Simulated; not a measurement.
## Single-point calculation, with input and output: ZrSe2

ZrSe2 (P-3m1, 3 atoms in the cell), computed with DFT, PBE, dispersion d3bj, plane waves, PAW, no spin polarisation.

The structure derives from an entry of the Crystallography Open Database.

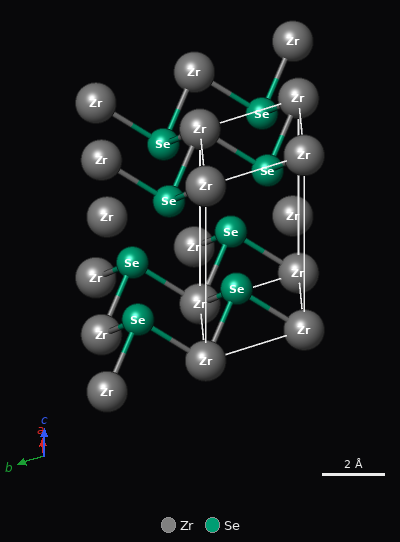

**Figure 1.** The structure as given in the input (ball-and-stick view of the cell of the calculation, repeated 2 × 2 × 1, seen at an oblique angle).

Input
```yaml
crystal:
  lattice:
    - [3.7861355994, 0.0, 0.0]
    - [-1.8930677997, 3.2788896112, 0.0]
    - [0.0, 0.0, 6.4658282328]
  atoms:
    - { symbol: Zr, position: [0.0, 0.0, 0.0] }
    - { symbol: Se, position: [0.3333333333, 0.6666666667, 0.2454763707] }
    - { symbol: Se, position: [0.6666666667, 0.3333333333, 0.7545236293] }
basis:
  ecutwfc: 420
kpoints:
  mp_grid: { grid: [15, 15, 8] }
hamiltonian:
  xc: pbe
  dispersion: d3bj
scf:
  occupations: { method: gaussian, width: 0.1 }
  mixing: { algorithm: broyden, beta: 0.9 }
output:
  forces: true
  eigenvalues: true
  stress: true
```

Launch command:
```bash
dft run input.yaml --threads 1 --pin off --max-ram 2560MiB --backend cpu --events-out ev --progress --plain --runs-dir out
```

Log
```
Engine: dft, x86_64-unknown-linux-gnu
Pseudopotentials: kind: paw
Pseudopotential: Zr, paw, valence charge 12, recommended cutoff 420 eV (normal), Zr.paw
Pseudopotential: Se, paw, valence charge 16, recommended cutoff 420 eV (normal), Se.paw
Functional definition: PBE
  parameter kappa = 0.804
  parameter beta = 0.06672455060314922
  exchange = pbe_x(kappa = kappa, mu = beta*pi^2/3)
  correlation = pbe_c(beta = beta)
Crystal: 3 atoms, lattice volume = 80.269 Å³
Basis set: ecut = 420 eV, 1581 PW (Γ), exchange–correlation on 54×54×90 points (8 copies of the dense FFT grid, shifted against one another)
Bands: 27, of which v1, the nominal top of the filled ones, is band 22 counted from 1 (21 counted from 0)
Symmetry: 12 space group operations
Space group: P-3m1 (ITA 164), of the structure as read, at distance tolerance 4.3e-5 Å
k-points: 192 of 1800
Non-local potential: Zr, projectors of the file, l = 0: 3, l = 1: 2, l = 2: 2, l = 3: 2
Non-local potential: Se, projectors of the file, l = 0: 2, l = 1: 2, l = 2: 3, l = 3: 1
PAW form: soft (Blöchl's): semilocal exchange-correlation on the pseudo side does not see the compensation charge
PAW one-centre angular grid: Zr, 590 points (default); XC on 64 Gauss nodes
PAW one-centre angular grid: Se, 590 points (default); XC on 64 Gauss nodes
Initial density: superposition of atomic densities (neutral atoms: chi_scale 0, normalization atom), corrected by the library's trained network
Initial wavefunctions: pseudopotential atomic-orbital guess
Functional: x = pbe(κ = 0.804, μ = 0.2195149727645171), c = pbe(β = 0.06672455060314922)
SCF iter   1: F=—  HF=-15127.166042 eV  |F-HF|=—  |Δ(HF+E_count)|=         —  Δρ=1.15e-3  dr2=7.89e-4  ethr=1.77e-3  ⟨swp⟩=5.3  Hψ=20522  notcnv=0
preconditioner: auto → Resta (q_TF=auto, 2.468 Å⁻¹)  ε∞=5.5  [insulator: Δε(μ)=0.351 eV  Ē_g=7.814 eV  σ=0.100 eV  W_gap=0.99  n_scr=22 (ndim 8)  ℏωp=16.6 eV  f_vac=0.101  D(μ)=0.00/eV (n_scr^D=0)  ε∞_Penn≈5.5]
SCF iter   2: F=—  HF=-15127.166263 eV  |F-HF|=—  |Δ(HF+E_count)|=   2.21e-4  Δρ=4.51e-4  dr2=2.78e-4  ethr=1.79e-6  ⟨swp⟩=2.1  Hψ=10971  notcnv=0  κ⁻¹=1.0e0(r=1)
SCF iter   3: F=—  HF=-15127.166260 eV  |F-HF|=—  |Δ(HF+E_count)|=   2.30e-6  Δρ=1.82e-4  dr2=5.01e-5  ethr=6.31e-7  ⟨swp⟩=2.0  Hψ=9053  notcnv=0  defer=2  κ⁻¹=6.1e-2(r=2)
SCF iter   4: F=—  HF=-15127.166275 eV  |F-HF|=—  |Δ(HF+E_count)|=   1.43e-5  Δρ=3.60e-5  dr2=1.52e-6  ethr=1.14e-7  ⟨swp⟩=3.0  Hψ=9001  notcnv=0  κ⁻¹=1.6e-3(r=3)
SCF iter   5: F=—  HF=-15127.166277 eV  |F-HF|=—  |Δ(HF+E_count)|=   2.02e-6  Δρ=1.16e-5  dr2=1.05e-7  ethr=3.45e-9  ⟨swp⟩=2.0  Hψ=9051  notcnv=0  κ⁻¹=2.6e-4(r=4)
SCF iter   6: F=-15127.166277 eV  HF=-15127.166277 eV  |F-HF|=4.17e-8  |Δ(HF+E_count)|=   7.31e-9  Δρ=4.91e-6  dr2=2.76e-8  ethr=2.27e-10  ⟨swp⟩=7.6  Hψ=21264  notcnv=0
SCF 1 converged in 6 iterations: F = -15127.166277 eV  dr2 = 2.76e-8
  greatest PAW one-centre occupation: 1.000 electrons in one spin orbital (limit 2), on the Se atom at site 2 (counted from 0), in its partial waves of l = 2
SCF converged after 6 iterations
Stability not checked: this state was not tested for a lower state beside it, because the mixer in use, unlike msr1, does not test its closes by its own steps (another_mixer; see scf.mixing.algorithm and scf.lower_state_search)
Free energy (F): -15127.166277 eV
Harris-Foulkes:  -15127.166277 eV  (|F-HF|=4.17e-8)
Internal energy: -15127.166253 eV  (E = F + TS)
E sigma→0 (E₀):  -15127.166265 eV
Entropy (-TS):   -0.000023 eV (-0.008 meV/atom)
Fermi energy:    8.330852 eV
--- Per-component energies (eV) ---
  E_band       = -919.856832
  E_kinetic    = 569.450587
  E_local      = -6081.688521  (includes V_loc(G=0)·N_el)
  E_nonlocal   = -1114.016329
  E_hartree    = 2867.524823
  E_xc         = -370.876796
  E_vxc        = -388.220231  (∫ρ·V_xc dr)
  E_paw        = -6775.332042  (= ΣΔE_a)
  E_vpaw       = 359.560299  (= ΣTr[D̂ρ^β])
  E_aug_tail   = -0.001160  (compensation charges beyond the density's cutoff)
  E_ewald      = -4221.128545
  E_disp       = -1.098271  (pairwise vdW)
  E_smearing   = -0.000023  (= −TS)
  E_closure    = 0.000000  (closes the sum)
  Σ components = -15127.166277   (vs F -15127.166277, Δ=0.00e0)
--- Forces (eV/Å), atoms counted from 1 ---
  atom   1  Zr     0.00000000     0.00000000     0.00000000
  atom   2  Se     0.00000000    -0.00000000     0.00233245
  atom   3  Se     0.00000000     0.00000000    -0.00233245
  max |Σ_I F_I| component: 1.29e-31 eV/Å
--- Stress (GPa, compression-positive) ---
       -1.844939       0.000000       0.000000
        0.000000      -1.844939       0.000000
        0.000000       0.000000      -1.837202
  P = ⅓ Tr σ = -1.8424 GPa (-18.424 kbar)
--- Band table (eV; the first three rows and the last of 192) ---
  k-point 0: bands = ["-41.3050", "-38.6930", "-38.6930", "-38.6930", "-38.6930", "-38.6874", "-38.6872", "-38.6860", "-38.6860", "-38.6859", "-38.6859", "-19.3419", "-19.2361", "-19.2361", "-4.9187", "-3.8267", "3.6355", "5.6288", "5.6288", "7.9373", "8.1695", "8.1695", "9.2680", "9.2680", "9.6505", "12.4594", "12.4594"]
  k-point 1: bands = ["-41.3050", "-38.6931", "-38.6931", "-38.6930", "-38.6930", "-38.6874", "-38.6872", "-38.6860", "-38.6860", "-38.6859", "-38.6859", "-19.3419", "-19.2361", "-19.2361", "-4.8971", "-3.8597", "3.7283", "5.6333", "5.6333", "7.6593", "8.1528", "8.1528", "9.2656", "9.2656", "9.7656", "12.4973", "12.4973"]
  k-point 2: bands = ["-41.3050", "-38.6931", "-38.6931", "-38.6929", "-38.6929", "-38.6874", "-38.6872", "-38.6860", "-38.6860", "-38.6859", "-38.6859", "-19.3420", "-19.2361", "-19.2361", "-4.8388", "-3.9451", "3.9847", "5.6441", "5.6441", "7.0715", "8.1132", "8.1132", "9.2597", "9.2597", "9.9336", "12.5903", "12.5903"]
  k-point 191: bands = ["-41.2935", "-38.6931", "-38.6930", "-38.6930", "-38.6902", "-38.6869", "-38.6869", "-38.6857", "-38.6857", "-38.6857", "-38.6856", "-19.3618", "-19.3618", "-19.2922", "-3.7817", "-3.7817", "4.5891", "4.5891", "4.8332", "5.9088", "6.1172", "6.1172", "10.0279", "10.3749", "10.3749", "12.9338", "12.9338"]
```

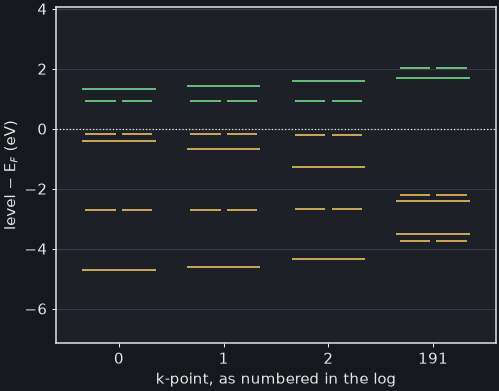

**Figure 2.** Kohn–Sham levels near the Fermi level (dotted) at the few k-points that the log prints; levels within 0.02 eV of each other stand side by side. Among these points the highest filled and lowest empty levels are 1.09 eV apart; the gap on the full mesh, 0.34 eV, has an edge at a point that isn't printed.

Summary

| quantity | value |
| --- | --- |
| outcome | converged |
| space group (tolerance 0.01 Å) | P-3m1 (164) |
| electrons treated | 44 |
| free energy | −15127.1663 eV |
| Fermi energy | 8.331 eV |
| gap on the k-point mesh | 0.34 eV |
| pressure | −1.84 GPa |
| largest force (length of the vector) | 0.002 eV/Å |
| hardware | 1 thread of AMD EPYC (Zen 5), 192 GiB of memory available, shared host |
| wall time | 7.9 s |
| peak memory | 0.63 GiB |

Notes

Settings chosen away from the usual ones: scf.mixing.algorithm set to broyden; scf.mixing.beta set to 0.9.
